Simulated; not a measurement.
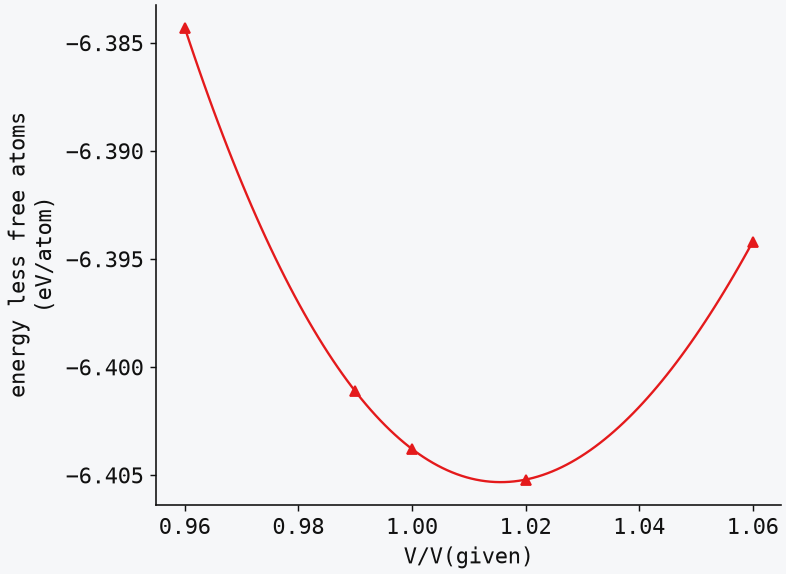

The plot gives the computed energy less free atoms against V/V(given).

How it was computed, with an electronic-structure code: periodic Kohn-Sham DFT of a crystal at fixed atoms, scaled to the stated factor times the given cell; pressure positive in compression, energy less spherical unpolarised free atoms. Level: PBE.

**For which of these solids was it computed?**
A. Ge, P6_3/mmc (No. 194), 22.8 Å³/atom
B. TiSi₂, Fddd (No. 70), 14.0 Å³/atom
C. Rh, Fm-3m (No. 225), 13.8 Å³/atom

B, TiSi₂: energy less free atoms from −6.4052 eV/atom to −6.3843 eV/atom, V0 14.18 Å³/atom, B0 143 GPa. The others give: Ge, energy less free atoms from −4.4900 eV/atom to −4.4565 eV/atom; Rh, energy less free atoms from −7.2845 eV/atom to −7.1997 eV/atom, V0 14.06 Å³/atom, B0 256 GPa.

For Ge, limits of the calculation: the atomic fractions, and in a volume scan the shape, are frozen while scaling, which makes layered, chain and framework solids too stiff.

For TiSi₂, limits of the calculation: the atomic fractions, and in a volume scan the shape, are frozen while scaling, which makes layered, chain and framework solids too stiff.

Run times: 16 timed runs behind this took 8.8 s to 3.5 min of wall time each (median 24 s), on 1 to 2 threads of various Arm Neoverse and Intel Xeon processors. The hosts were shared, so the times are rough. The program was a development build.
